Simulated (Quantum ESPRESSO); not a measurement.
**AlNi3: single-point calculation (part 3 of 3)**

AlNi3 (4 atoms in the cell); Kohn-Sham DFT of a periodic cell, PBEsol, GBRV 1.5 PBEsol, spin-polarised (Quantum ESPRESSO 7.5); cutoff 612.26 eV, 8×8×8 k-mesh, fermi-dirac of 0.05 eV, collinear spins. The structure derives from a Materials Project entry.

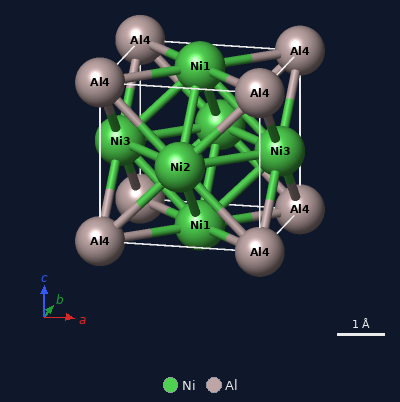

Fig. 1: The structure (ball-and-stick view of the cell of the calculation, seen slightly off an axis; atoms are numbered from 1 in the order of the input). An atom can appear more than once, as a periodic image.

### The program's output, continued
```
   -86.4810 -86.4810 -86.4810 -47.1365 -47.0719 -47.0719 -47.0701 -47.0701
   -47.0418 -47.0070 -46.9766 -46.9141  10.3236  10.9585  10.9585  12.6110
    12.9464  13.5450  13.6924  13.6924  14.2946  14.2946  14.8544  14.9191
    14.9191  14.9649  15.2859  15.4301  15.6284  17.2322  17.2322  24.3940
    24.3940  24.4361  24.6863  27.4734  27.5929  27.8497  27.8497  32.3322
    35.9000  35.9000

          k = 0.1250 0.1250 0.1250 (  1478 PWs)   bands (ev):

   -86.5006 -86.4713 -86.4713 -47.1220 -47.1066 -47.1066 -47.0642 -47.0642
   -47.0513 -46.9630 -46.9374 -46.9374   6.3639  11.8149  12.3830  12.3830
    12.8120  13.0501  13.0501  14.2808  14.7608  14.7608  15.3296  15.3296
    15.5991  15.5991  15.8201  16.3119  16.8709  17.5874  17.5874  24.0139
    24.0139  24.9503  25.8233  26.1788  26.1788  29.6432  29.6432  31.1170
    32.0764  33.4802

          k = 0.1250 0.1250 0.2500 (  1499 PWs)   bands (ev):

   -86.4976 -86.4743 -86.4713 -47.1195 -47.1015 -47.0964 -47.0700 -47.0617
   -47.0465 -46.9808 -46.9420 -46.9361   6.9300  11.5898  12.2169  12.7142
    12.7956  13.1282  13.2306  14.0552  14.4550  14.5877  14.9540  15.2392
    15.3486  15.5881  15.6453  16.2162  16.2557  18.1800  18.3120  23.5147
    23.9159  24.8255  24.8306  26.3914  27.0905  29.1465  30.0354  30.9172
    31.6535  34.2136

          k = 0.1250 0.1250 0.3750 (  1510 PWs)   bands (ev):

   -86.4934 -86.4784 -86.4713 -47.1111 -47.0952 -47.0939 -47.0759 -47.0552
   -47.0427 -46.9972 -46.9468 -46.9384   7.8264  10.4857  12.4663  12.7995
    13.0152  13.3478  13.3683  14.0159  14.1496  14.3266  14.8483  15.0207
    15.1230  15.4014  15.6298  15.6542  16.2000  19.1911  19.2721  22.0877
    22.1911  24.8590  25.2992  27.1194  27.6711  29.0047  30.3781  30.6166
    31.9708  34.1737

          k = 0.1250 0.1250-0.5000 (  1498 PWs)   bands (ev):

   -86.4908 -86.4811 -86.4713 -47.1016 -47.0996 -47.0914 -47.0793 -47.0507
   -47.0412 -47.0044 -46.9490 -46.9400   8.7024   9.4739  12.6970  12.6982
    13.0820  13.3717  13.7038  13.8861  14.1108  14.2462  14.8008  14.8307
    15.1543  15.2006  15.4618  15.6387  16.1809  19.8223  20.2977  20.9550
    21.2192  24.9926  25.6745  26.7687  28.0377  28.4992  29.9169  32.1489
    33.4081  33.6455

          k = 0.1250 0.2500 0.2500 (  1508 PWs)   bands (ev):

   -86.4948 -86.4754 -86.4730 -47.1218 -47.1011 -47.0935 -47.0675 -47.0577
   -47.0377 -47.0014 -46.9446 -46.9309   7.4764  11.8132  11.9444  12.7150
    12.7970  13.1996  13.4255  13.8506  14.2273  14.3834  15.0653  15.1006
    15.2915  15.3771  15.4791  16.1738  16.3899  17.3832  18.8331  21.9203
    24.3363  24.5036  25.1639  26.8738  27.5294  29.7842  30.0631  30.6706
    32.2146  34.0088

          k = 0.1250 0.2500 0.3750 (  1513 PWs)   bands (ev):

   -86.4910 -86.4786 -86.4735 -47.1199 -47.1022 -47.0938 -47.0655 -47.0507
   -47.0288 -47.0191 -46.9497 -46.9281   8.3338  10.8720  12.1512  12.8598
    12.9832  13.3249  13.5265  13.8508  13.9978  14.2786  14.9275  15.0884
    15.1214  15.2236  15.4457  15.8620  16.0689  17.7884  19.2713  20.7462
    22.7776  25.1716  25.6543  27.5378  28.0877  29.0633  30.3905  31.2825
    32.0454  33.8389

          k = 0.1250 0.2500-0.5000 (  1506 PWs)   bands (ev):

   -86.4885 -86.4810 -86.4736 -47.1181 -47.1018 -47.0954 -47.0650 -47.0468
   -47.0267 -47.0248 -46.9521 -46.9277   9.1378   9.9638  12.2590  12.8895
    13.0851  13.4634  13.5810  13.7710  14.1360  14.1363  14.8340  14.9503
    15.1108  15.2208  15.4295  15.6125  16.0091  18.4771  18.7005  21.1226
    21.6523  25.5471  26.2718  27.0885  28.0836  28.4603  31.0115  31.4341
    32.9304  33.9272

          k = 0.1250 0.3750 0.3750 (  1504 PWs)   bands (ev):

   -86.4876 -86.4794 -86.4761 -47.1283 -47.1017 -47.0943 -47.0556 -47.0489
   -47.0380 -47.0163 -46.9557 -46.9203   9.1125  11.3618  11.3640  12.8620
    13.0492  13.3798  13.6778  13.6890  14.0328  14.2935  14.9072  14.9830
    15.0349  15.2328  15.3088  15.8285  15.8504  17.1960  18.2851  21.0792
    23.5437  23.7507  25.9922  26.8092  29.1677  29.6273  30.1951  32.1187
    32.4949  34.8268

          k = 0.1250 0.3750-0.5000 (  1510 PWs)   bands (ev):

   -86.4851 -86.4810 -86.4770 -47.1316 -47.0989 -47.0958 -47.0532 -47.0464
   -47.0459 -47.0117 -46.9586 -46.9176   9.7892  10.6531  11.6260  12.7913
    13.0608  13.5045  13.6504  13.6938  14.2105  14.2167  14.8002  14.9068
    15.0764  15.2045  15.2634  15.6567  15.7613  17.4669  17.4857  21.8216
    22.5518  24.3115  25.8048  26.4692  28.8268  30.0035  31.0255  31.3144
    34.4626  34.7489

          k = 0.1250-0.5000-0.5000 (  1516 PWs)   bands (ev):

   -86.4810 -86.4810 -86.4810 -47.1364 -47.0958 -47.0958 -47.0566 -47.0463
   -47.0463 -47.0070 -46.9618 -46.9140  10.3197  11.1008  11.1008  12.5104
    13.0448  13.6498  13.6498  13.7313  14.2677  14.2677  14.6827  15.0056
    15.0056  15.0630  15.2694  15.5968  15.6129  17.1346  17.1346  22.6209
    23.2039  23.2039  24.9420  26.8355  29.4679  29.4679  30.3703  32.5608
    35.9333  35.9333

          k = 0.2500 0.2500 0.2500 (  1499 PWs)   bands (ev):

   -86.4925 -86.4753 -86.4753 -47.1256 -47.1041 -47.1041 -47.0495 -47.0495
   -47.0330 -47.0245 -46.9337 -46.9337   7.9975  11.7716  12.3181  12.3181
    12.8996  13.4018  13.4018  13.7974  14.1426  14.1426  15.0761  15.0761
    15.0863  15.3518  15.3518  16.2399  16.6844  17.5769  17.5769  22.5650
    22.5650  22.6192  27.2759  27.2759  27.7722  28.6951  31.9869  31.9869
    33.5718  34.8477

          k = 0.2500 0.2500 0.3750 (  1511 PWs)   bands (ev):

   -86.4891 -86.4787 -86.4753 -47.1241 -47.1116 -47.1083 -47.0464 -47.0438
   -47.0342 -47.0259 -46.9368 -46.9278   8.8025  11.1617  12.0365  12.8028
    13.0830  13.3527  13.5364  13.8473  14.0333  14.0770  14.8771  15.0030
    15.1425  15.2591  15.3672  16.0468  16.1602  17.8124  17.8365  21.0462
    21.1855  23.4696  26.3862  27.7962  28.4330  30.2585  31.9620  32.6804
    33.4618  35.0441

          k = 0.2500 0.2500-0.5000 (  1516 PWs)   bands (ev):

   -86.4867 -86.4810 -86.4753 -47.1201 -47.1142 -47.1127 -47.0512 -47.0457
   -47.0284 -47.0227 -46.9382 -46.9263   9.5095  10.4151  12.0085  13.1236
    13.1636  13.2114  13.6712  13.8379  13.9761  14.1191  14.8005  14.9501
    15.2725  15.2750  15.3047  15.6054  16.0900  17.9297  18.2485  20.3015
    20.6689  24.2038  25.4137  28.0788  28.8844  30.3513  32.1750  33.1353
    34.7128  35.0613

          k = 0.2500 0.3750 0.3750 (  1498 PWs)   bands (ev):

   -86.4863 -86.4793 -86.4774 -47.1290 -47.1181 -47.1132 -47.0639 -47.0330
   -47.0297 -47.0162 -46.9360 -46.9211   9.4929  11.3385  11.7488  12.6492
    13.2564  13.4343  13.5565  13.9191  14.1050  14.1257  14.6433  15.0385
    15.0619  15.2898  15.3771  16.0018  16.0924  16.9892  17.5993  20.3637
    21.8618  21.9566  24.7240  28.6477  30.6032  31.2428  32.5391  33.5420
    34.8421  35.4852

          k = 0.2500 0.3750-0.5000 (  1506 PWs)   bands (ev):

   -86.4841 -86.4810 -86.4779 -47.1315 -47.1169 -47.1169 -47.0720 -47.0311
   -47.0258 -47.0116 -46.9370 -46.9179  10.0092  11.0458  11.6909  12.6693
    13.2979  13.4202  13.6589  13.9928  14.1508  14.1768  14.5485  15.0291
    15.1109  15.2872  15.4602  15.5629  16.0177  17.1315  17.2099  20.5263
    21.0335  22.6301  23.7096  29.0062  31.3646  31.5751  32.8771  34.1099
    35.2397  35.3239

          k = 0.2500-0.5000-0.5000 (  1496 PWs)   bands (ev):

   -86.4810 -86.4810 -86.4810 -47.1363 -47.1170 -47.1170 -47.0808 -47.0256
   -47.0256 -47.0070 -46.9380 -46.9140  10.3096  11.4811  11.4811  12.3202
    13.3196  13.5925  13.5925  14.1856  14.2369  14.2369  14.4268  15.1375
    15.1375  15.2300  15.3005  15.4904  15.8954  16.8176  16.8176  21.0975
    21.6421  21.6421  22.7191  29.3870  32.3451  32.3451  33.1933  33.3005
    36.0003  36.0003

          k = 0.3750 0.3750 0.3750 (  1505 PWs)   bands (ev):

   -86.4843 -86.4793 -86.4793 -47.1310 -47.1259 -47.1259 -47.0837 -47.0180
   -47.0180 -47.0146 -46.9221 -46.9221   9.9730  11.3859  12.2071  12.2071
    13.5052  13.5150  13.5150  14.1585  14.1585  14.2977  14.4312  15.0170
    15.0170  15.3327  15.3327  16.1167  16.1954  16.7024  16.7024  20.4973
    20.7886  20.7886  23.0442  31.1892  31.1892  32.7668  35.1640  35.1640
    35.6868  36.9693

          k = 0.3750 0.3750-0.5000 (  1500 PWs)   bands (ev):

   -86.4827 -86.4810 -86.4793 -47.1321 -47.1304 -47.1278 -47.0913 -47.0169
   -47.0126 -47.0110 -46.9225 -46.9172  10.2190  11.5563  11.8301  12.4184
    13.5280  13.5518  13.6611  14.1864  14.1880  14.3422  14.4941  15.0114
    15.0506  15.3030  15.3964  15.6781  16.1502  16.6088  16.6300  20.0457
    20.4450  21.3107  22.0251  31.4855  32.3286  34.0405  34.9583  36.0977
    36.3792  36.5765

          k = 0.3750-0.5000-0.5000 (  1512 PWs)   bands (ev):

   -86.4810 -86.4810 -86.4810 -47.1363 -47.1312 -47.1312 -47.0987 -47.0118
   -47.0118 -47.0070 -46.9203 -46.9140  10.2985  11.9189  11.9189  12.1672
    13.6830  13.6848  13.6848  14.2169  14.2169  14.2455  14.6896  15.0962
    15.0962  15.1910  15.3042  15.5827  16.1035  16.3717  16.3717  20.1002
    20.6848  20.6848  21.0613  32.1581  34.0176  35.3615  35.3615  36.0109
    36.1056  36.1056

          k =-0.5000-0.5000-0.5000 (  1472 PWs)   bands (ev):

   -86.4810 -86.4810 -86.4810 -47.1362 -47.1362 -47.1362 -47.1051 -47.0070
   -47.0070 -47.0070 -46.9140 -46.9140  10.2937  12.1105  12.1105  12.1105
    13.8875  13.8875  13.8875  14.1813  14.1813  14.1813  14.9102  14.9102
    14.9102  15.1751  15.1751  15.7512  16.1789  16.1789  16.1789  19.7509
    20.3901  20.3901  20.3901  34.4699  34.4699  35.9601  35.9601  35.9601
    37.5785  37.5785

     the Fermi energy is    16.0633 ev

!    total energy              =   -1036.05487881 Ry
     estimated scf accuracy    <          7.3E-11 Ry
     smearing contrib. (-TS)   =      -0.00230022 Ry
     internal energy E=F+TS    =   -1036.05257859 Ry

     The total energy is F=E-TS. E is the sum of the following terms:
     one-electron contribution =    -686.75007786 Ry
     hartree contribution      =     377.29488196 Ry
     xc contribution           =    -110.07755779 Ry
     ewald contribution        =    -616.51982490 Ry

     total magnetization       =     0.67 Bohr mag/cell
     absolute magnetization    =     0.82 Bohr mag/cell

     convergence has been achieved in  17 iterations

     Forces acting on atoms (cartesian axes, Ry/au):

     atom    1 type  1   force =     0.00000000    0.00000000    0.00000000
     atom    2 type  1   force =     0.00000000    0.00000000    0.00000000
     atom    3 type  1   force =     0.00000000    0.00000000    0.00000000
     atom    4 type  2   force =     0.00000000    0.00000000    0.00000000

     Total force =     0.000000     Total SCF correction =     0.000000

     Computing stress (Cartesian axis) and pressure

          total   stress  (Ry/bohr**3)                   (kbar)     P=       -6.68
  -0.00004543   0.00000000   0.00000000           -6.68        0.00        0.00
   0.00000000  -0.00004543   0.00000000            0.00       -6.68        0.00
   0.00000000   0.00000000  -0.00004543            0.00        0.00       -6.68

=------------------------------------------------------------------------------=
   JOB DONE.
=------------------------------------------------------------------------------=
```

### File pp_density.out
```
This program is part of the open-source Quantum ESPRESSO suite
     for quantum simulation of materials; please cite
         "P. Giannozzi et al., J. Phys.:Condens. Matter 21 395502 (2009);
         "P. Giannozzi et al., J. Phys.:Condens. Matter 29 465901 (2017);
         "P. Giannozzi et al., J. Chem. Phys. 152 154105 (2020);
          URL
     in publications or presentations arising from this work. More details at

     ./tmp/pwscf.save/

     IMPORTANT: XC functional enforced from input :
     Exchange-correlation= PBESOL
                           (   1   4  10   8   0   0   0)
     Any further DFT definition will be discarded
     Please, verify this is what you really want

     G-vector sticks info
     --------------------
     sticks:   dense  smooth     PW     G-vecs:    dense   smooth      PW
     Sum        1273     641    193                34049    12053    2103

     Using Slab Decomposition

     Check: negative core charge=   -0.000005

     Calling punch_plot, plot_num =   0
     Writing data to file  density.dat
     Reading data from file  density.dat

     Writing data to be plotted to file density.cube
     Plot Type: 3D                     Output format: Gaussian cube

=------------------------------------------------------------------------------=
   JOB DONE.
=------------------------------------------------------------------------------=
```

### File pp_potential.out
```
This program is part of the open-source Quantum ESPRESSO suite
     for quantum simulation of materials; please cite
         "P. Giannozzi et al., J. Phys.:Condens. Matter 21 395502 (2009);
         "P. Giannozzi et al., J. Phys.:Condens. Matter 29 465901 (2017);
         "P. Giannozzi et al., J. Chem. Phys. 152 154105 (2020);
          URL
     in publications or presentations arising from this work. More details at

     ./tmp/pwscf.save/

     IMPORTANT: XC functional enforced from input :
     Exchange-correlation= PBESOL
                           (   1   4  10   8   0   0   0)
     Any further DFT definition will be discarded
     Please, verify this is what you really want

     G-vector sticks info
     --------------------
     sticks:   dense  smooth     PW     G-vecs:    dense   smooth      PW
     Sum        1273     641    193                34049    12053    2103

     Using Slab Decomposition

     Check: negative core charge=   -0.000005

     Calling punch_plot, plot_num =  11
     Writing data to file  potential.dat
     Reading data from file  potential.dat

     Writing data to be plotted to file potential.cube
     Plot Type: 3D                     Output format: Gaussian cube

=------------------------------------------------------------------------------=
   JOB DONE.
=------------------------------------------------------------------------------=
```

### File pp_spin.out
```
This program is part of the open-source Quantum ESPRESSO suite
     for quantum simulation of materials; please cite
         "P. Giannozzi et al., J. Phys.:Condens. Matter 21 395502 (2009);
         "P. Giannozzi et al., J. Phys.:Condens. Matter 29 465901 (2017);
         "P. Giannozzi et al., J. Chem. Phys. 152 154105 (2020);
          URL
     in publications or presentations arising from this work. More details at

     ./tmp/pwscf.save/

     IMPORTANT: XC functional enforced from input :
     Exchange-correlation= PBESOL
                           (   1   4  10   8   0   0   0)
     Any further DFT definition will be discarded
     Please, verify this is what you really want

     G-vector sticks info
     --------------------
     sticks:   dense  smooth     PW     G-vecs:    dense   smooth      PW
     Sum        1273     641    193                34049    12053    2103

     Using Slab Decomposition

     Check: negative core charge=   -0.000005

     Calling punch_plot, plot_num =   6
     Writing data to file  spin.dat
     Reading data from file  spin.dat

     Writing data to be plotted to file spin.cube
     Plot Type: 3D                     Output format: Gaussian cube

=------------------------------------------------------------------------------=
   JOB DONE.
=------------------------------------------------------------------------------=
```

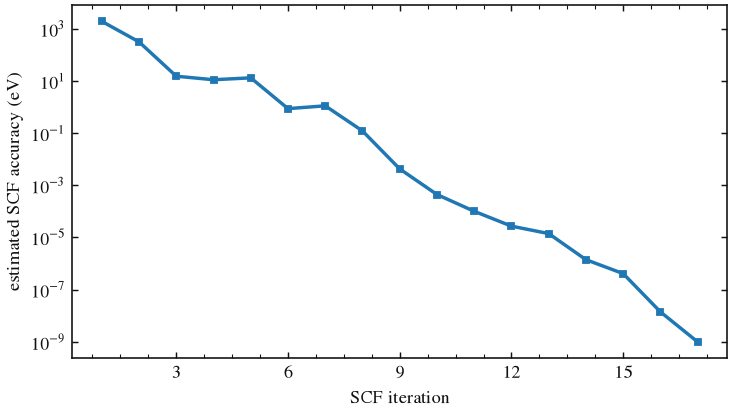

Fig. 2: Convergence of the self-consistent field: estimated SCF accuracy against the iteration. The field takes 17 iterations in all.

This output came from the following input.

### Input
```
&CONTROL
  calculation = 'scf'
  prefix = 'pwscf'
  outdir = './tmp'
  pseudo_dir = './pseudo'
  tprnfor = .true.
  tstress = .true.
  disk_io = 'low'
/
&SYSTEM
  ibrav = 0
  nat = 4
  ntyp = 2
  ecutwfc = 45
  ecutrho = 360
  nbnd = 42
  occupations = 'smearing'
  smearing = 'fd'
  degauss = 0.00367493
  nspin = 2
  starting_magnetization(1) = 0.0556
  starting_magnetization(2) = 0
/
&ELECTRONS
  conv_thr = 8d-10
  electron_maxstep = 120
  mixing_beta = 0.3
/
ATOMIC_SPECIES
Ni    58.6934 ni_pbesol_v1.4.uspp.F.UPF
Al    26.9815 al_pbesol_v1.uspp.F.UPF
CELL_PARAMETERS angstrom
   3.5230547267    0.0000000000    0.0000000000
   0.0000000000    3.5230547267    0.0000000000
   0.0000000000    0.0000000000    3.5230547267
ATOMIC_POSITIONS crystal
Ni     0.5000000000    0.5000000000    0.0000000000
Ni     0.5000000000    0.0000000000    0.5000000000
Ni     0.0000000000    0.5000000000    0.5000000000
Al     0.0000000000    0.0000000000    0.0000000000
K_POINTS automatic
8 8 8 0 0 0
```

### File pp_density.in
```
&INPUTPP
  prefix = 'pwscf'
  outdir = './tmp'
  filplot = 'density.dat'
  plot_num = 0
/
&PLOT
  nfile = 1
  filepp(1) = 'density.dat'
  iflag = 3
  output_format = 6
  fileout = 'density.cube'
/
```

### File pp_potential.in
```
&INPUTPP
  prefix = 'pwscf'
  outdir = './tmp'
  filplot = 'potential.dat'
  plot_num = 11
/
&PLOT
  nfile = 1
  filepp(1) = 'potential.dat'
  iflag = 3
  output_format = 6
  fileout = 'potential.cube'
/
```

### File pp_spin.in
```
&INPUTPP
  prefix = 'pwscf'
  outdir = './tmp'
  filplot = 'spin.dat'
  plot_num = 6
/
&PLOT
  nfile = 1
  filepp(1) = 'spin.dat'
  iflag = 3
  output_format = 6
  fileout = 'spin.cube'
/
```

Launched with:
```bash
OMP_NUM_THREADS=1 mpirun -n 2 pw.x -nk 2 -in pw.in > pw.out
OMP_NUM_THREADS=1 mpirun -n 1 pp.x -in pp_density.in > pp_density.out
OMP_NUM_THREADS=1 mpirun -n 1 pp.x -in pp_potential.in > pp_potential.out
OMP_NUM_THREADS=1 mpirun -n 1 pp.x -in pp_spin.in > pp_spin.out
```

### Key numbers

```csv
quantity,value
outcome,converged
space group (tolerance 0.01 Å),Pm-3m (221)
electrons treated,57
free energy,−14096.2447 eV
Fermi energy,16.063 eV
gap on the k-point mesh,none (metallic)
net moment of the cell,0.67 μB
integrated absolute moment,0.82 μB
pressure,−0.67 GPa
largest force (length of the vector),under 0.001 eV/Å
hardware,"2 threads of Arm Neoverse V2, 24 GiB of memory available, shared host"
wall time,56 s (CPU time 1.8 min)
peak memory,0.32 GiB
```
